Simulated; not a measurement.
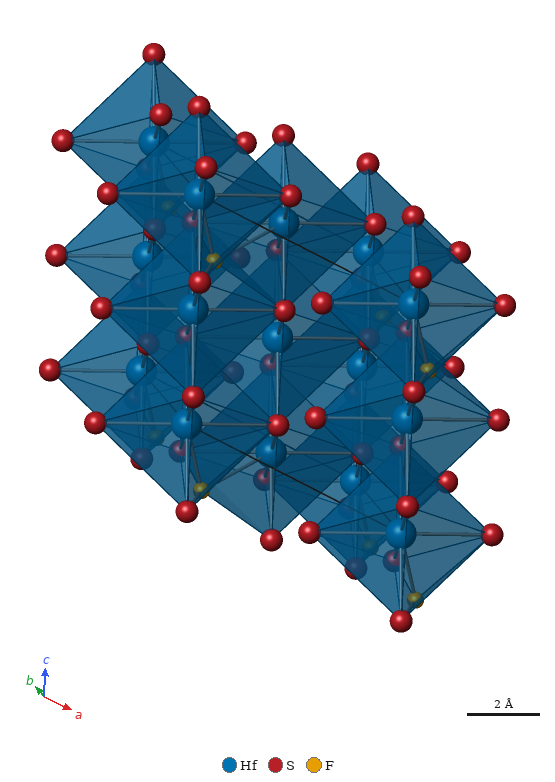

*The input geometry (polyhedral view of the cell of the calculation, seen slightly off an axis; polyhedra are completed across the faces of the cell).*

## Single-point calculation of Hf4S8F (charge −1)

The run: single-point calculation of Hf4S8F (defect cell, 13 atoms in the cell, total charge −1). Method and program: DFT PBE+D3(BJ), scalar-relativistic, plane waves, PAW, no spin polarisation.

The structure derives from a Materials Project entry. Figures and captions count atoms from 1; the log counts them from 0 in places.

Log
```
Engine: dft, x86_64-unknown-linux-gnu
Pseudopotentials: kind: paw
Pseudopotential: Hf, paw, valence charge 26, recommended cutoff 420 eV (normal), Hf.paw
Pseudopotential: S, paw, valence charge 6, recommended cutoff 420 eV (normal), S.paw
Pseudopotential: F, paw, valence charge 7, recommended cutoff 420 eV (normal), F.paw
Functional definition: PBE
  parameter kappa = 0.804
  parameter beta = 0.06672455060314922
  exchange = pbe_x(kappa = kappa, mu = beta*pi^2/3)
  correlation = pbe_c(beta = beta)
Crystal: 13 atoms, lattice volume = 259.962 Å³
Basis set: ecut = 420 eV, 5055 PW (Γ), exchange–correlation on 96×96×100 points (8 copies of the dense FFT grid, shifted against one another)
Bands: 96, of which v1, the nominal top of the filled ones, is band 80 counted from 1 (79 counted from 0)
Symmetry: 1 space group operations
Space group: P1 (ITA 1), of the structure as read, at distance tolerance 6.4e-5 Å
k-points: 36 of 64 (time reversal used)
Non-local potential: Hf, projectors of the file, l = 0: 3, l = 1: 2, l = 2: 2, l = 3: 3
Non-local potential: S, projectors of the file, l = 0: 2, l = 1: 2, l = 2: 2
Non-local potential: F, projectors of the file, l = 0: 2, l = 1: 2, l = 2: 1
PAW form: soft (Blöchl's): semilocal exchange-correlation on the pseudo side does not see the compensation charge
PAW one-centre angular grid: Hf, 590 points (default); XC on 64 Gauss nodes
PAW one-centre angular grid: S, 110 points (default); XC on 64 Gauss nodes
PAW one-centre angular grid: F, 110 points (default); XC on 64 Gauss nodes
Initial density: superposition of atomic densities (neutral atoms scaled as one to the charged cell's electrons: chi_scale 0, normalization atom), corrected by the library's trained network
Initial wavefunctions: pseudopotential atomic-orbital guess
Functional: x = pbe(κ = 0.804, μ = 0.2195149727645171), c = pbe(β = 0.06672455060314922)
SCF iter   1: F=—  HF=-70915.251550 eV  |F-HF|=—  |Δ(HF+E_count)|=         —  Δρ=3.43e-2  dr2=7.30e0  ethr=1.77e-3  ⟨swp⟩=6.0  Hψ=13628  notcnv=0  defer=30
preconditioner: auto → Resta (q_TF=auto, 2.516 Å⁻¹)  ε∞=6.1  [insulator: Δε(μ)=0.082 eV  Ē_g=11.442 eV  σ=0.050 eV  W_gap=0.75  n_scr=70 (ndim 8)  ℏωp=25.9 eV  f_vac=0.050  D(μ)=1.13/eV (n_scr^D=0)  ε∞_Penn≈6.1]
SCF iter   2: F=—  HF=-70913.746143 eV  |F-HF|=—  |Δ(HF+E_count)|=    1.51e0  Δρ=1.20e-2  dr2=5.56e-1  ethr=1.77e-3  ⟨swp⟩=3.0  Hψ=7614  notcnv=0  defer=374
preconditioner: auto → LDOS  [metal: Δε(μ)=0.016 eV  Ē_g=11.878 eV  σ=0.050 eV  W_gap=0.18  n_scr=70 (ndim 8)  ℏωp=25.9 eV  f_vac=0.054  D(μ)=9.20/eV (n_scr^D=70)  β→1.0]
SCF iter   3: F=—  HF=-70913.564875 eV  |F-HF|=—  |Δ(HF+E_count)|=   1.81e-1  Δρ=6.68e-3  dr2=1.24e-1  ethr=3.47e-4  ⟨swp⟩=2.4  Hψ=6183  notcnv=0  defer=374
SCF iter   4: F=—  HF=-70913.535069 eV  |F-HF|=—  |Δ(HF+E_count)|=   2.98e-2  Δρ=6.35e-3  dr2=1.00e-1  ethr=7.73e-5  ⟨swp⟩=2.0  Hψ=6164  notcnv=0  defer=374
SCF iter   5: F=—  HF=-70913.531468 eV  |F-HF|=—  |Δ(HF+E_count)|=   3.60e-3  Δρ=4.23e-3  dr2=4.26e-2  ethr=6.27e-5  ⟨swp⟩=2.0  Hψ=4851  notcnv=0  defer=374
SCF iter   6: F=—  HF=-70913.528988 eV  |F-HF|=—  |Δ(HF+E_count)|=   2.48e-3  Δρ=2.85e-3  dr2=1.82e-2  ethr=2.66e-5  ⟨swp⟩=2.0  Hψ=4034  notcnv=0  defer=374
SCF iter   7: F=—  HF=-70913.528304 eV  |F-HF|=—  |Δ(HF+E_count)|=   6.84e-4  Δρ=1.80e-3  dr2=7.71e-3  ethr=1.14e-5  ⟨swp⟩=2.0  Hψ=5853  notcnv=0  defer=374
SCF iter   8: F=—  HF=-70913.526667 eV  |F-HF|=—  |Δ(HF+E_count)|=   1.64e-3  Δρ=9.47e-4  dr2=2.13e-3  ethr=4.82e-6  ⟨swp⟩=2.0  Hψ=5862  notcnv=0  defer=374
SCF iter   9: F=—  HF=-70913.526341 eV  |F-HF|=—  |Δ(HF+E_count)|=   3.26e-4  Δρ=4.93e-4  dr2=7.48e-4  ethr=1.33e-6  ⟨swp⟩=2.0  Hψ=5113  notcnv=0  defer=374
SCF iter  10: F=—  HF=-70913.526276 eV  |F-HF|=—  |Δ(HF+E_count)|=   6.55e-5  Δρ=2.20e-4  dr2=2.21e-4  ethr=4.67e-7  ⟨swp⟩=2.0  Hψ=5652  notcnv=0  defer=374
SCF iter  11: F=—  HF=-70913.526238 eV  |F-HF|=—  |Δ(HF+E_count)|=   3.79e-5  Δρ=1.08e-4  dr2=4.37e-5  ethr=1.38e-7  ⟨swp⟩=2.0  Hψ=4378  notcnv=0  defer=374
SCF iter  12: F=—  HF=-70913.526031 eV  |F-HF|=—  |Δ(HF+E_count)|=   2.07e-4  Δρ=3.83e-5  dr2=6.82e-6  ethr=2.73e-8  ⟨swp⟩=2.0  Hψ=5819  notcnv=0  defer=374
SCF iter  13: F=—  HF=-70913.526031 eV  |F-HF|=—  |Δ(HF+E_count)|=   4.03e-7  Δρ=1.81e-5  dr2=1.55e-6  ethr=4.27e-9  ⟨swp⟩=2.0  Hψ=5496  notcnv=0  defer=374
SCF iter  14: F=—  HF=-70913.526031 eV  |F-HF|=—  |Δ(HF+E_count)|=   5.35e-8  Δρ=7.49e-6  dr2=2.88e-7  ethr=9.68e-10  ⟨swp⟩=2.0  Hψ=5500  notcnv=0  defer=374
SCF iter  15: F=-70913.526031 eV  HF=-70913.526031 eV  |F-HF|=6.64e-8  |Δ(HF+E_count)|=   2.08e-8  Δρ=3.54e-6  dr2=7.67e-8  ethr=6.25e-11  ⟨swp⟩=15.2  Hψ=28018  notcnv=0
SCF 1 converged in 15 iterations: F = -70913.526031 eV  dr2 = 7.67e-8
  greatest PAW one-centre occupation: 0.999 electrons in one spin orbital (limit 2), on the Hf atom at site 0 (counted from 0), in its partial waves of l = 0
```

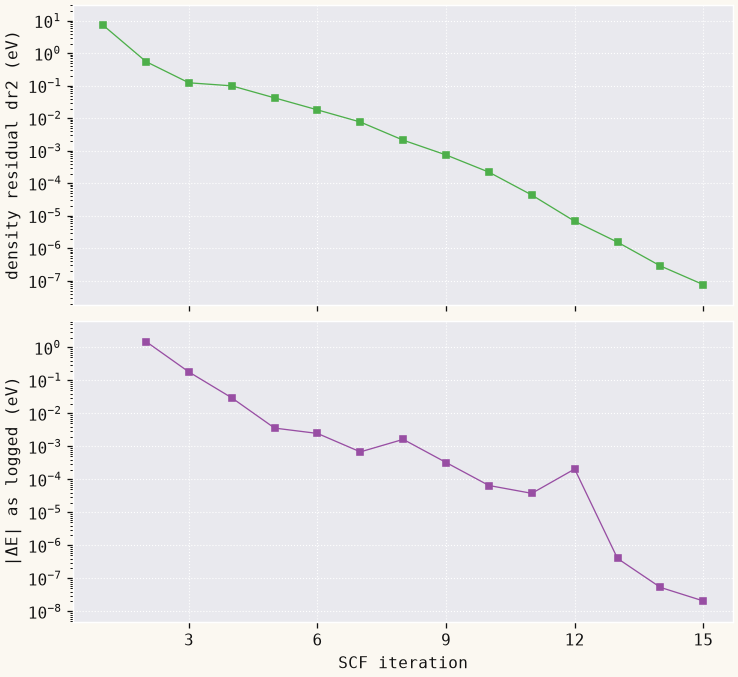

*Convergence of the self-consistent field: density residual dr2 and size of the energy change against the SCF iteration.*

The residual falls at every step.

```
SCF converged after 15 iterations
Free energy (F): -70913.526031 eV
Harris-Foulkes:  -70913.526031 eV  (|F-HF|=6.64e-8)
Internal energy: -70913.515952 eV  (E = F + TS)
E sigma→0 (E₀):  -70913.520992 eV
Entropy (-TS):   -0.010079 eV (-0.775 meV/atom)
Fermi energy:    11.215147 eV
--- Per-component energies (eV) ---
  E_band       = -723.657475
  E_kinetic    = 2795.784727
  E_local      = -33726.237643  (includes V_loc(G=0)·N_el)
  E_nonlocal   = -4667.494397
  E_hartree    = 15590.912536
  E_xc         = -2074.633983
  E_vxc        = -1890.123710  (∫ρ·V_xc dr)
  E_paw        = -32717.291507  (= ΣΔE_a)
  E_vpaw       = 5582.577015  (= ΣTr[D̂ρ^β])
  E_aug_tail   = 0.002137  (compensation charges beyond the density's cutoff)
  E_ewald      = -16110.303978
  E_disp       = -4.253843  (pairwise vdW)
  E_smearing   = -0.010079  (= −TS)
  E_closure    = -0.000000  (closes the sum)
  E_deformation_potential = -16.851610  (in the stress; not in F)
  Σ components = -70913.526031   (vs F -70913.526031, Δ=0.00e0)
--- Forces (eV/Å), atoms counted from 1 ---
  atom   1  Hf    -4.34308870    10.67047508    -3.23620613
  atom   2  Hf     1.73635974    -2.80308799    -0.93826362
  atom   3  Hf    -0.53208723    -0.26971160     0.59146107
  atom   4  Hf    -0.27762061    -0.24789308    -0.37881031
  atom   5  S      0.02158701     0.08496232    -0.15375512
  atom   6  S      0.03378209    -0.00471865    -0.02842356
  atom   7  S      0.18244157     0.13225527    -0.24806956
  atom   8  S     -1.96501781    -1.40129488    -5.22240003
  atom   9  S     -0.08304657    -0.07817825     0.21627579
  atom  10  S     -0.56472470     0.15216401     0.34242787
  atom  11  S     -0.11413022     0.03349327     0.07830296
  atom  12  S      8.95512661     4.05822587     6.85131765
  atom  13  F     -3.04948357   -10.32656541     2.12600115
  max |Σ_I F_I| component: 1.42e-4 eV/Å
--- Stress (GPa, compression-positive) ---
        9.500768      -2.925977       7.905673
       -2.925977      13.042156       1.828284
        7.905673       1.828284      11.623954
  P = ⅓ Tr σ = 11.3890 GPa (113.890 kbar)
--- Band table (eV; the first three rows and the last of 36) ---
  k-point 0: bands = ["-52.0512", "-52.0342", "-51.9052", "-51.5849", "-23.3587", "-21.1043", "-20.7745", "-20.7283", "-20.6968", "-20.6416", "-20.5947", "-20.5852", "-20.5389", "-20.3531", "-20.2673", "-20.2072", "-17.4872", "-5.2461", "-3.1712", "-2.5257", "-2.2763", "-2.0929", "-2.0668", "-2.0644", "-2.0232", "-1.9994", "-1.9757", "-1.9414", "-1.9397", "-1.9201", "-1.8942", "-1.8868", "-1.8710", "-1.8520", "-1.8430", "-1.8367", "-1.8279", "-1.8234", "-1.8202", "-1.8169", "-1.7976", "-1.7876", "-1.6321", "-1.6233", "-1.6028", "-1.5459", "-1.5208", "-1.5045", "-1.4795", "-1.4011", "-1.3159", "-1.2571", "-1.1305", "-0.3137", "0.0674", "1.3387", "4.8733", "4.9659", "5.2281", "5.4780", "6.2082", "6.5186", "6.8644", "7.0344", "7.2189", "7.2765", "7.2957", "7.4090", "7.4805", "7.6587", "8.0854", "8.1641", "8.5931", "8.8560", "8.8738", "9.3519", "9.5984", "9.7755", "9.8753", "10.9002", "11.1010", "11.3164", "11.6447", "12.0390", "12.6411", "12.8208", "13.8730", "14.0361", "14.1147", "14.2302", "14.3812", "14.9467", "15.2180", "15.3451", "15.4650", "15.5286"]
  k-point 1: bands = ["-52.0509", "-52.0345", "-51.9052", "-51.5849", "-23.3500", "-21.1252", "-20.7634", "-20.7165", "-20.6922", "-20.6460", "-20.5985", "-20.5916", "-20.5401", "-20.3646", "-20.2705", "-20.2077", "-17.4673", "-5.2402", "-3.0733", "-2.5427", "-2.2782", "-2.1269", "-2.0837", "-2.0571", "-2.0283", "-1.9884", "-1.9743", "-1.9416", "-1.9359", "-1.9207", "-1.8994", "-1.8842", "-1.8660", "-1.8481", "-1.8428", "-1.8368", "-1.8274", "-1.8237", "-1.8175", "-1.8029", "-1.7902", "-1.7535", "-1.6629", "-1.6208", "-1.5806", "-1.5470", "-1.5261", "-1.5052", "-1.4807", "-1.4633", "-1.3806", "-1.3193", "-1.2103", "-0.2872", "0.0933", "1.3337", "5.1417", "5.2765", "5.5584", "5.7338", "6.1456", "6.4679", "6.6664", "6.8614", "7.0976", "7.2327", "7.3003", "7.4158", "7.5274", "7.8556", "8.0216", "8.2717", "8.3791", "8.4438", "8.6816", "8.7846", "9.1547", "9.4018", "9.7768", "11.1372", "11.3937", "11.6320", "11.8458", "12.2630", "12.7741", "13.1213", "13.5422", "13.7558", "13.9900", "14.0510", "14.2811", "14.7959", "15.0203", "15.2613", "15.3796", "15.6439"]
  k-point 2: bands = ["-52.0506", "-52.0348", "-51.9052", "-51.5849", "-23.3410", "-21.1463", "-20.7509", "-20.7024", "-20.6864", "-20.6510", "-20.6152", "-20.5889", "-20.5409", "-20.3770", "-20.2736", "-20.2082", "-17.4475", "-5.2342", "-2.9421", "-2.5367", "-2.3612", "-2.1789", "-2.0863", "-2.0529", "-2.0250", "-1.9876", "-1.9645", "-1.9419", "-1.9346", "-1.9211", "-1.8928", "-1.8848", "-1.8604", "-1.8432", "-1.8412", "-1.8370", "-1.8259", "-1.8247", "-1.8175", "-1.7956", "-1.7806", "-1.7046", "-1.6813", "-1.6565", "-1.5557", "-1.5477", "-1.5155", "-1.5050", "-1.4870", "-1.4591", "-1.4373", "-1.4092", "-1.2993", "-0.2723", "0.1140", "1.3302", "5.6223", "5.7916", "5.8032", "5.9843", "6.1204", "6.2071", "6.7251", "7.0435", "7.0772", "7.1730", "7.1972", "7.3641", "7.4262", "7.4662", "7.5825", "7.7303", "8.2452", "8.3876", "8.5609", "8.7460", "9.0902", "9.2842", "9.4805", "11.2203", "11.4791", "11.9259", "12.3768", "12.6928", "12.8236", "13.0080", "13.2234", "13.4652", "13.6820", "14.0222", "14.3263", "14.6439", "15.1735", "15.2817", "15.4157", "15.4625"]
  k-point 35: bands = ["-52.0506", "-52.0348", "-51.9052", "-51.5849", "-23.3411", "-21.1463", "-20.7509", "-20.7024", "-20.6865", "-20.6511", "-20.6152", "-20.5889", "-20.5409", "-20.3770", "-20.2736", "-20.2083", "-17.4475", "-5.2515", "-2.7994", "-2.3649", "-2.3077", "-2.1621", "-2.1509", "-2.1167", "-2.0461", "-2.0092", "-1.9552", "-1.9418", "-1.9353", "-1.9218", "-1.8899", "-1.8808", "-1.8687", "-1.8425", "-1.8391", "-1.8357", "-1.8260", "-1.8210", "-1.8167", "-1.7951", "-1.7762", "-1.7228", "-1.6791", "-1.6506", "-1.6363", "-1.5481", "-1.5315", "-1.5063", "-1.4978", "-1.4749", "-1.4473", "-1.4322", "-1.3630", "-0.2675", "0.1309", "1.1018", "5.7142", "5.7965", "6.0690", "6.1711", "6.4084", "6.4383", "6.5418", "6.7271", "6.8935", "7.0791", "7.2738", "7.4434", "7.5130", "7.6031", "7.6719", "7.8226", "7.9091", "8.2923", "8.5750", "8.7708", "8.8740", "8.9267", "9.5433", "11.1881", "11.4737", "11.8607", "12.3605", "12.9076", "13.2211", "13.3126", "13.5048", "13.6461", "13.7796", "14.0061", "14.2419", "14.5787", "14.9138", "15.0471", "15.1322", "15.2683"]
```

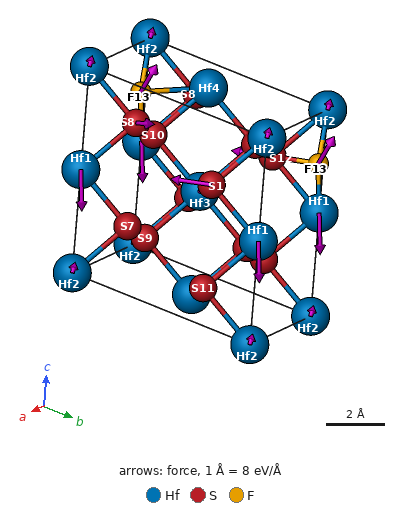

*Forces on the atoms as pink arrows (ball-and-stick view of the cell of the calculation, seen slightly off an axis; atoms are numbered from 1 in the order of the input); the smallest are left out.*

The largest act on S12 (11.98 eV/Å); Hf1 (11.97 eV/Å); F13 (10.98 eV/Å); S8 (5.75 eV/Å). The geometry is not a stationary point of this energy.

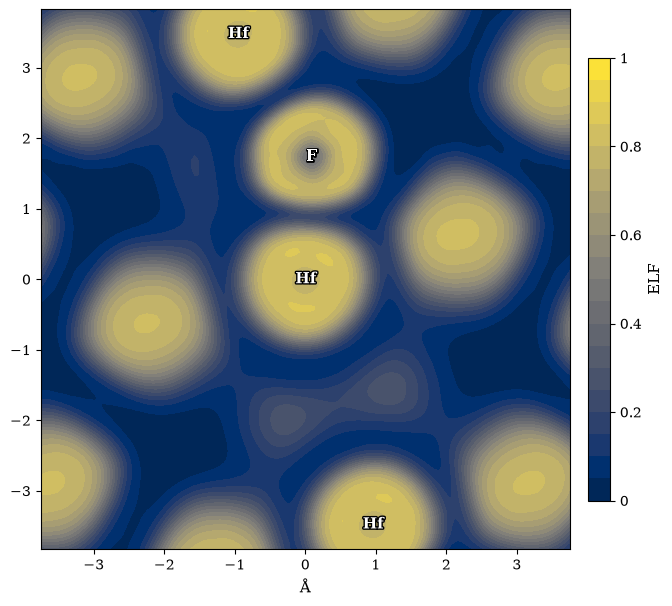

*Electron localisation function on the (010) plane of the calculation cell.*

Atoms in the plane: Hf and F. Hf–F (1.74 Å): the ELF peaks at about 0.80 in the valence shell of F, 0.5 Å from its nucleus, and drops to about 0.25 between the two atoms; a polar contact without a shared pair, in a metal. The strong features right at Hf lie inside the PAW spheres (semicore, d or f shells) and say nothing about bonding. The fields are those of the smooth PAW valence density.

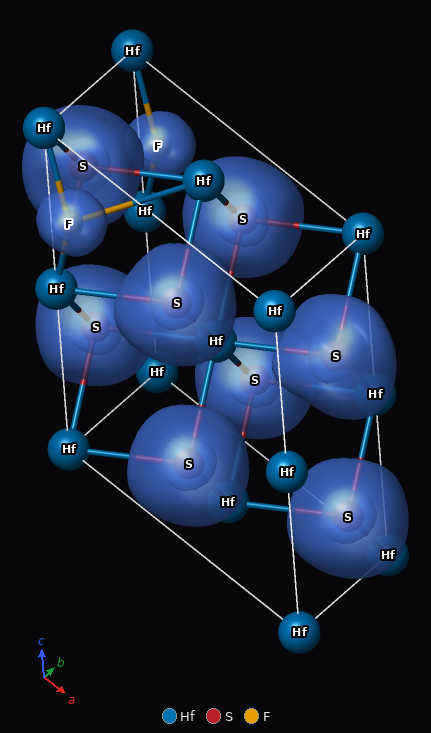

*Isosurface of the electron localisation function at 0.7 (blue), seen slightly off an axis. Core shells and regions of very low density are left out. Sticks mark near contacts. The outline is the calculation cell.*

Along the contacts the grid gives the following. S–F (1.63 Å): the ELF peaks at about 0.75 between the atoms. Hf–F (1.74 Å): the ELF peaks at about 0.80 in the valence shell of F, 0.5 Å from its nucleus, and drops to about 0.25 between the two atoms (a polar contact without a shared pair, in a metal).

This output came from the following input.

Input file
```yaml
crystal:
  lattice:
    - [-3.6063452515, 0.0, 5.7701083843]
    - [-3.6063452515, 0.0, -5.7701083843]
    - [3.6063452515, -6.2463732052, 0.0]
  atoms:
    - { symbol: Hf, position: [0.0, 0.0, 0.5] }
    - { symbol: Hf, position: [0.0, 0.0, 1.0] }
    - { symbol: Hf, position: [0.5, 0.5, 0.5] }
    - { symbol: Hf, position: [0.5, 0.5, 1.0] }
    - { symbol: S, position: [0.5404901793, 0.792843154, 0.3333333333] }
    - { symbol: S, position: [0.5404901793, 0.792843154, 0.8333333333] }
    - { symbol: S, position: [0.0404901793, 0.292843154, 0.3333333333] }
    - { symbol: S, position: [0.0404901793, 0.292843154, 0.8333333333] }
    - { symbol: S, position: [0.4595098207, 0.207156846, 0.1666666667] }
    - { symbol: S, position: [0.4595098207, 0.207156846, 0.6666666667] }
    - { symbol: S, position: [0.9595098207, 0.707156846, 0.1666666667] }
    - { symbol: S, position: [0.9595098207, 0.707156846, 0.6666666667] }
    - { symbol: F, position: [0.0833333333, 0.0, 0.75] }
total_charge: -1
basis:
  ecutwfc: 420
kpoints:
  mp_grid: { grid: [4, 4, 4] }
hamiltonian:
  xc: pbe
  dispersion: d3bj
scf:
  occupations: { method: gaussian, width: 0.05 }
output:
  forces: true
  stress: true
  eigenvalues: true
  write_density: true
  write_potential: true
  elf: true
  volumetric_format: npy
```

Run as:
```bash
dft run input.yaml --threads 4 --pin off --max-ram 8192MiB --backend cpu --events-out ev --progress --plain --runs-dir out
```

Summary

| quantity | value |
| --- | --- |
| outcome | converged |
| electrons treated | 160 |
| free energy | −70913.5260 eV |
| Fermi energy | 11.215 eV |
| gap on the k-point mesh | none (metallic) |
| pressure | 11.39 GPa |
| largest force (length of the vector) | 11.983 eV/Å |
| hardware | 4 threads of AMD EPYC (Zen 5), 32 GiB of memory available, shared host |
| wall time | 14 s (CPU time 53 s) |
| peak memory | 1.2 GiB |

Notes

Spin–orbit coupling is left out, which matters for Hf.
